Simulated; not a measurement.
**Single-point calculation, with input and output: K3FeF6 (charge −0.5) (part 2 of 2)**

Continued. System: K3FeF6 (Fm-3m, 10 atoms in the cell, total charge −0.5). Method: DFT PBE+U, scalar-relativistic, plane waves, PAW, Ueff = 5.3 eV on Fe d, spin-polarised; cutoff 420 eV, 6×6×6 k-mesh, Gaussian smearing of 0.05 eV, collinear spins. The structure derives from a Materials Project entry.

Geometry of the input (Å; fractional positions):
```
0.0000  4.3809  4.3809
4.3809  0.0000  4.3809
4.3809  4.3809  0.0000
K  0.2500  0.2500  0.2500
K  0.7500  0.7500  0.7500
K  0.5000  0.5000  0.5000
Fe 0.0000  0.0000  0.0000
F  0.7797  0.2203  0.2203
F  0.2203  0.7797  0.7797
F  0.2203  0.7797  0.2203
F  0.7797  0.2203  0.7797
F  0.2203  0.2203  0.7797
F  0.7797  0.7797  0.2203
```

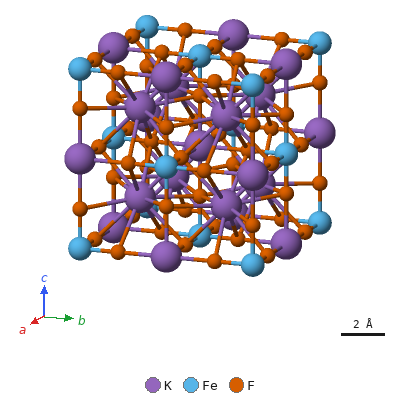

*The input geometry (ball-and-stick view of the cell 4 times as large as that of the calculation, set on its symmetry axes, seen slightly off an axis).*

Output, continued
```
SCF iter   1: F=—  HF=-13948.555170 eV  |F-HF|=—  |Δ(HF+E_count)|=         —  Δρ=1.89e-6 (↑1.89e-6 ↓1.05e-6)  dr2=7.38e-9  dr2_m=3.67e-10  M=4.500 μB ∫|m|=4.523 μB  β_m=0.30  ethr=6.80e-8  ⟨swp⟩=3.5  Hψ=37765  notcnv=0
eigensolver tolerance schedule: the retry pair's looser diagonalisation over-reported the residual by 7867.94 of it (diagonalisation noise at 0.21 of the residual, at the tolerance the schedule requests for it); recorded, not acted on — ethr = c·dr2/N_el stays at c = 1.0e-1
preconditioner: auto → Kerker (q_TF=auto, 2.437 Å⁻¹)  [metal: Δε(μ)=0.003 eV  Ē_g=15.842 eV  σ=0.050 eV  W_gap=0.03  n_scr=50 (ndim 8)  ℏωp=24.2 eV  f_vac=0.146  D(μ)=10.07/eV (n_scr^D=112)]
spin=Collinear: Kerker preconditioning applied to the charge; magnetization (m = ρ↑ − ρ↓) channel mixes plain (no charge-response kernel on spin).
SCF iter   2: F=-13948.555170 eV  HF=-13948.555170 eV  |F-HF|=9.40e-10  |Δ(HF+E_count)|=   1.58e-8  Δρ=9.24e-7 (↑9.24e-7 ↓3.40e-7)  dr2=1.30e-9  dr2_m=2.40e-10  M=4.500 μB ∫|m|=4.523 μB  ethr=8.64e-12  ⟨swp⟩=7.3  Hψ=17716  notcnv=0
SCF 4 converged in 2 iterations: F = -13948.555170 eV  dr2 = 1.30e-9
Symmetry: 4 space group operations
k-points: 68 of 216
Initial wavefunctions: those read from a saved state, or passed on in memory by an earlier step or the calling program
iter 1 solved again at ethr=1.55e-12 eV; its pass at ethr=1.17e-6 eV (dr2=1.33e-9 eV) is discarded
SCF iter   1: F=—  HF=-13948.555170 eV  |F-HF|=—  |Δ(HF+E_count)|=         —  Δρ=9.31e-7 (↑9.31e-7 ↓3.43e-7)  dr2=1.33e-9  dr2_m=2.41e-10  M=4.500 μB ∫|m|=4.523 μB  ethr=1.55e-12  ⟨swp⟩=1.0  Hψ=35995  notcnv=0
spin=Collinear: Kerker preconditioning applied to the charge; magnetization (m = ρ↑ − ρ↓) channel mixes plain (no charge-response kernel on spin).
SCF iter   2: F=—  HF=-13948.555170 eV  |F-HF|=—  |Δ(HF+E_count)|=   2.13e-7  Δρ=1.44e-5 (↑8.62e-6 ↓1.44e-5)  dr2=7.03e-7  dr2_m=1.92e-8  M=4.500 μB ∫|m|=4.523 μB  ethr=1.17e-6  ⟨swp⟩=1.0  Hψ=20808  notcnv=0
SCF iter   3: F=-13948.555170 eV  HF=-13948.555170 eV  |F-HF|=2.15e-8  |Δ(HF+E_count)|=   2.05e-7  Δρ=3.02e-6 (↑3.02e-6 ↓1.55e-6)  dr2=1.85e-8  dr2_m=1.21e-9  M=4.500 μB ∫|m|=4.523 μB  ethr=1.17e-10  ⟨swp⟩=2.0  Hψ=19063  notcnv=0
an SCF along what the orbitals of the run's state read of its open shells (or to have them read: on a GPU, or by another smearing), with 44 of the crystal's symmetry operations given up (68 k-points in place of 16), reached no lower state that the run goes on to. This is no proof of a minimum
iter 1 solved again at ethr=1.55e-12 eV; its pass at ethr=1.17e-6 eV (dr2=1.33e-9 eV) is discarded
SCF iter   1: F=—  HF=-13948.555170 eV  |F-HF|=—  |Δ(HF+E_count)|=         —  Δρ=9.31e-7 (↑9.31e-7 ↓3.43e-7)  dr2=1.33e-9  dr2_m=2.41e-10  M=4.500 μB ∫|m|=4.523 μB  ethr=1.55e-12  ⟨swp⟩=1.0  Hψ=35706  notcnv=0
spin=Collinear: Kerker preconditioning applied to the charge; magnetization (m = ρ↑ − ρ↓) channel mixes plain (no charge-response kernel on spin).
SCF iter   2: F=—  HF=-13948.555169 eV  |F-HF|=—  |Δ(HF+E_count)|=   6.87e-7  Δρ=1.08e-5 (↑6.81e-6 ↓1.08e-5)  dr2=3.26e-7  dr2_m=1.99e-8  M=4.500 μB ∫|m|=4.523 μB  ethr=1.17e-6  ⟨swp⟩=1.0  Hψ=20808  notcnv=0
SCF iter   3: F=-13948.555170 eV  HF=-13948.555170 eV  |F-HF|=3.17e-9  |Δ(HF+E_count)|=   6.77e-7  Δρ=8.84e-7 (↑7.74e-7 ↓8.84e-7)  dr2=4.08e-9  dr2_m=1.13e-10  M=4.500 μB ∫|m|=4.523 μB  ethr=1.17e-10  ⟨swp⟩=1.0  Hψ=15799  notcnv=0
an SCF along what the orbitals of the run's state read of its open shells (or to have them read: on a GPU, or by another smearing), with 44 of the crystal's symmetry operations given up (68 k-points in place of 16), reached no lower state that the run goes on to. This is no proof of a minimum
SCF converged after 2 iterations
Magnetization: 4.5000 μB (45.0000 up, 40.5000 down)
Absolute magnetization: 4.5233 μB (∫|ρ↑−ρ↓|, with the PAW one-centre terms)
Spin contamination: 0.0038 ħ² per cell (⟨S²⟩ above its minimum at these occupations)
Per-site moments (μB) at R_I (Å): [(0.0003415366597228366, 1.2823428850238703), (0.0003415366597231208, 1.2823428850238703), (0.005987377521837867, 1.010958120136068), (3.7145260074961004, 0.796178100850182), (0.05683689276555796, 0.7961781008501821), (0.056836892765558075, 0.796178100850182), (0.056882159576619844, 0.7961781008501821), (0.05688215957661972, 0.796178100850182), (0.05683689276555795, 0.7961781008501821), (0.05683689276555803, 0.796178100850182)]
Free energy (F): -13948.555170 eV
Harris-Foulkes:  -13948.555170 eV  (|F-HF|=9.40e-10)
Internal energy: -13948.542587 eV  (E = F + TS)
E sigma→0 (E₀):  -13948.548878 eV
Entropy (-TS):   -0.012583 eV (-1.258 meV/atom)
Fermi energy:    5.619142 eV
--- Per-component energies (eV) ---
  E_band       = -947.730682
  E_kinetic    = 2348.793131
  E_local      = -9555.842317  (includes V_loc(G=0)·N_el)
  E_nonlocal   = 710.857373
  E_hartree    = 3805.658728
  E_xc         = -1006.248391
  E_vxc        = -1265.140739  (∫ρ·V_xc dr)
  E_hubbard    = 1.598645  (on-site DFT+U / exact-exchange correction)
  E_vhub       = -12.504200  (the Hubbard potential's part of the band-sum identity)
  E_paw        = -4918.840629  (= ΣΔE_a)
  E_vpaw       = -785.228258  (= ΣTr[D̂ρ^β])
  E_aug_tail   = 0.013669  (compensation charges beyond the density's cutoff)
  E_ewald      = -5334.532797
  E_smearing   = -0.012583  (= −TS)
  E_closure    = -0.000000  (closes the sum)
  E_deformation_potential = -6.131348  (in the stress; not in F)
  Σ components = -13948.555170   (vs F -13948.555170, Δ=0.00e0)
--- Forces (eV/Å), atoms counted from 1 ---
  atom   1  K      0.00000000     0.01210888    -0.00000000
  atom   2  K      0.00000000    -0.01210888     0.00000000
  atom   3  K      0.00000000     0.00000000     0.00000000
  atom   4  Fe     0.00000000     0.00000000     0.00000000
  atom   5  F      1.19215573     0.00000000     0.04863067
  atom   6  F     -1.19215573    -0.00000000    -0.04863067
  atom   7  F      0.00000000     1.29025740     0.00000000
  atom   8  F      0.00000000    -1.29025740     0.00000000
  atom   9  F      0.04863067     0.00000000     1.19215573
  atom  10  F     -0.04863067    -0.00000000    -1.19215573
  max |Σ_I F_I| component: 2.29e-16 eV/Å
--- Stress (GPa, compression-positive) ---
        3.928801       0.000000       0.221481
       -0.000000       4.318280      -0.000000
        0.221481       0.000000       3.928801
  P = ⅓ Tr σ = 4.0586 GPa (40.586 kbar)
--- Band table (eV; the first three rows and the last of 92) ---
  k-point 0 ↑: bands = ["-85.2318", "-51.8598", "-50.9498", "-50.9462", "-25.3456", "-25.3325", "-23.6517", "-18.1610", "-17.8246", "-17.8157", "-17.8108", "-17.7852", "-17.7591", "-8.8590", "-8.8579", "-8.8549", "-8.8002", "-8.7994", "-8.7967", "-7.2396", "-7.2381", "-7.2333", "-2.7071", "-2.6123", "-2.2994", "-2.2545", "-1.7143", "-1.3773", "-0.0529", "-0.0132", "0.0012", "1.0980", "1.1121", "1.1153", "1.1415", "1.1551", "1.2743", "1.2797", "1.2923", "1.4821", "1.6128", "1.6370", "1.6418", "3.0858", "3.2038", "7.7911", "10.7062", "10.7114", "11.3496", "11.3698", "11.3701", "11.9506", "11.9525", "11.9585", "12.9353", "13.4830"]
  k-point 1 ↑: bands = ["-85.2318", "-51.8598", "-50.9498", "-50.9462", "-25.3445", "-25.3333", "-23.6516", "-18.1727", "-17.8380", "-17.8062", "-17.8028", "-17.7916", "-17.7482", "-8.8519", "-8.8517", "-8.8440", "-8.8007", "-8.8007", "-8.7911", "-7.2474", "-7.2436", "-7.2380", "-2.6711", "-2.5817", "-2.2941", "-2.2459", "-1.7123", "-1.2955", "-0.0914", "-0.0804", "-0.0389", "1.0123", "1.0147", "1.1264", "1.1341", "1.2048", "1.2124", "1.2530", "1.2600", "1.5165", "1.5816", "1.6080", "1.6128", "3.1455", "3.2614", "8.0773", "10.8350", "10.8401", "11.3008", "11.4712", "11.4905", "11.7988", "11.9443", "11.9444", "12.8866", "13.1927"]
  k-point 2 ↑: bands = ["-85.2318", "-51.8598", "-50.9498", "-50.9462", "-25.3418", "-25.3355", "-23.6516", "-18.1946", "-17.8507", "-17.8120", "-17.7910", "-17.7837", "-17.7337", "-8.8369", "-8.8367", "-8.8162", "-8.8059", "-8.8057", "-8.7832", "-7.2669", "-7.2514", "-7.2457", "-2.5953", "-2.5209", "-2.2831", "-2.2238", "-1.7069", "-1.0984", "-0.2453", "-0.1760", "-0.1213", "0.8741", "0.9063", "0.9272", "1.1655", "1.1831", "1.1955", "1.2486", "1.2913", "1.5115", "1.5281", "1.5615", "1.5625", "3.2552", "3.3679", "8.8267", "10.7618", "11.1763", "11.1810", "11.7371", "11.7522", "11.7810", "11.8789", "11.8797", "12.8050", "12.8194"]
  k-point 45 ↓: bands = ["-80.4487", "-46.7842", "-46.4932", "-46.4898", "-25.3398", "-25.3353", "-23.6431", "-18.0548", "-17.7055", "-17.7028", "-17.6479", "-17.5753", "-17.5333", "-8.8372", "-8.8347", "-8.8146", "-8.7797", "-8.7776", "-8.7688", "-7.2246", "-7.2236", "-7.2228", "-0.9888", "-0.1682", "-0.0057", "0.0435", "0.0838", "0.1254", "0.1439", "0.1488", "0.3110", "1.0458", "1.0994", "1.1100", "1.1369", "1.3077", "1.3195", "1.4045", "1.4095", "1.6846", "5.6687", "8.2437", "8.4185", "9.2257", "9.4387", "9.9846", "10.9273", "10.9565", "11.4008", "11.4538", "12.1681", "12.1691", "12.3811", "12.3816", "12.9191", "12.9456"]
Occupation matrices written to [file]
--- Löwdin populations: 10 sites ---
  site symbol       q [e]    m [muB]
     0      K      8.1651     0.0017
     1      K      8.1651     0.0017
     2      K      8.1502     0.0043
     3     Fe     14.3798     3.9898
     4      F      7.7148     0.0801
     5      F      7.7148     0.0801
     6      F      7.7144     0.0798
     7      F      7.7144     0.0798
     8      F      7.7148     0.0801
     9      F      7.7148     0.0801
  spilling = 0.004113 (of n_electrons = 85.500000)
--- Bader charges: 10 sites ---
  site symbol  charge [e]  shift [e]    m [muB]
     0      K      0.8956     0.0000     0.0009
     1      K      0.8957     0.0000     0.0009
     2      K      0.8437     0.0002     0.0125
     3     Fe      1.8230     0.0033     4.0366
     4      F     -0.8269     0.0005     0.0757
     5      F     -0.8269     0.0005     0.0757
     6      F     -0.8252     0.0005     0.0731
     7      F     -0.8252     0.0005     0.0731
     8      F     -0.8269     0.0005     0.0757
     9      F     -0.8269     0.0005     0.0757
  estimated error of the sums over rays = 1.6e-4 e
```

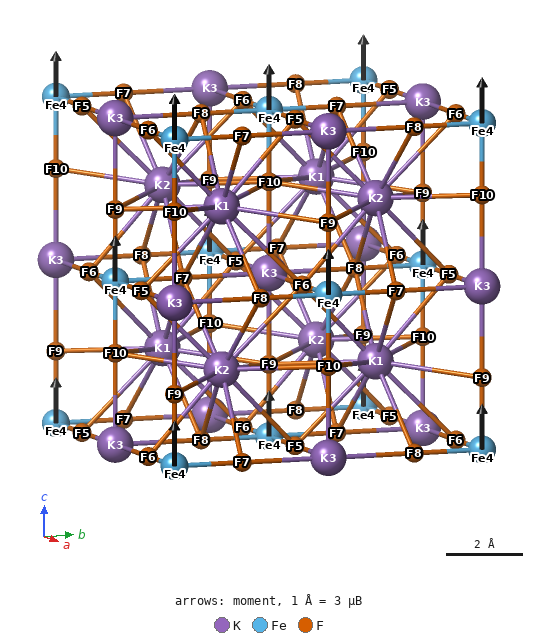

*Magnetic moments of the sites as black arrows (ball-and-stick view of the cell 4 times as large as that of the calculation, set on its symmetry axes, seen slightly off an axis; atoms are numbered from 1 in the order of the input); small moments hardly show. The run is collinear, so the axis drawn is arbitrary.*

Site moments: Fe4 (3.71 μB); all 6 F atoms (0.06 μB). They are counted near the atoms and needn't add up to the moment of the cell.

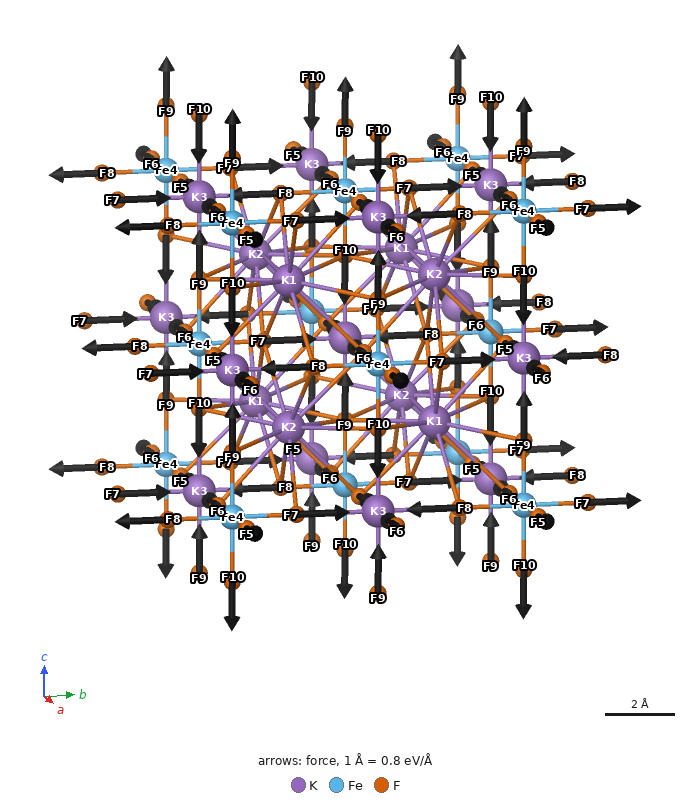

*Forces on the atoms as black arrows (ball-and-stick view of the cell 4 times as large as that of the calculation, set on its symmetry axes, seen at an oblique angle; bonded neighbours outside the cell are drawn too; atoms are numbered from 1 in the order of the input); the smallest are left out.*

The largest act on F7, F8 (1.29 eV/Å); F5, F6, F9, F10 (1.19 eV/Å). The geometry is not a stationary point of this energy.

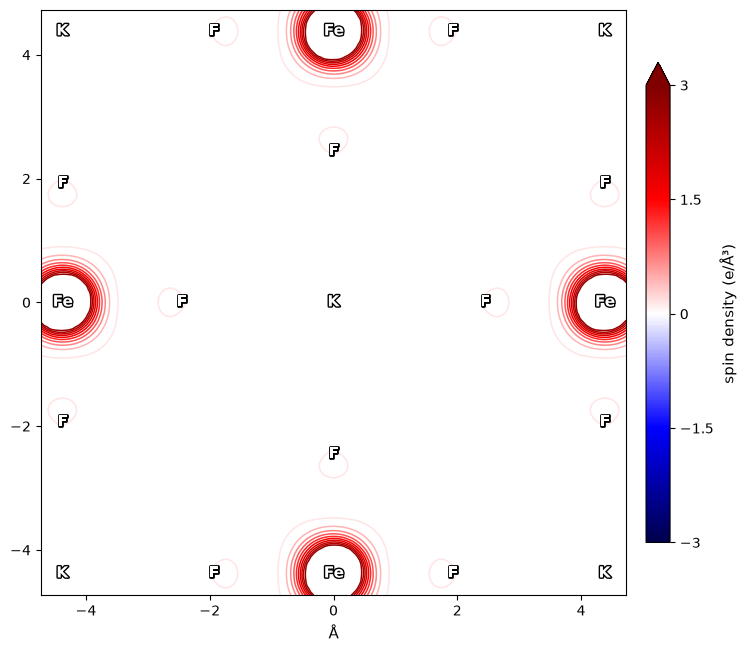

*Spin density on the (010) plane of the conventional cell.*

The section cuts through K, Fe and F sites. The cell of the calculation (10 atoms) carries 4.5 μB net. The fields are those of the smooth PAW valence density.

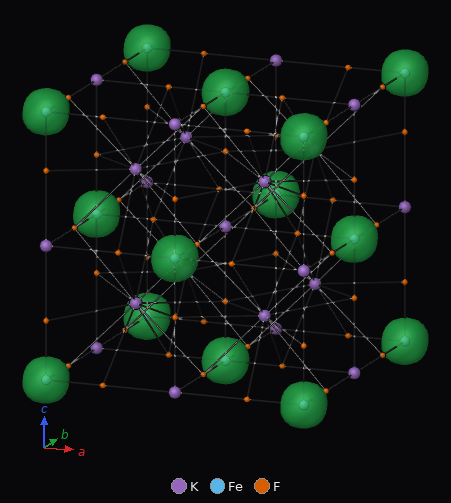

*Isosurface of the spin density at +0.5 e/Å³ (green), seen slightly off an axis. Sticks mark near contacts. The outline is the cell set on symmetry axes.*

The cell of the calculation (10 atoms) carries 4.5 μB net.

Time and hardware: the run behind this (10 atoms in its input) took 18 min of wall time on 2 threads of Arm Neoverse N1, with a peak memory of 3.3 GiB. The command was `dft run input.yaml --threads 2 --pin off --max-ram 4096MiB --backend cpu --events-out ev --progress --plain --runs-dir out`. The host was shared with other jobs. The program was a development build.
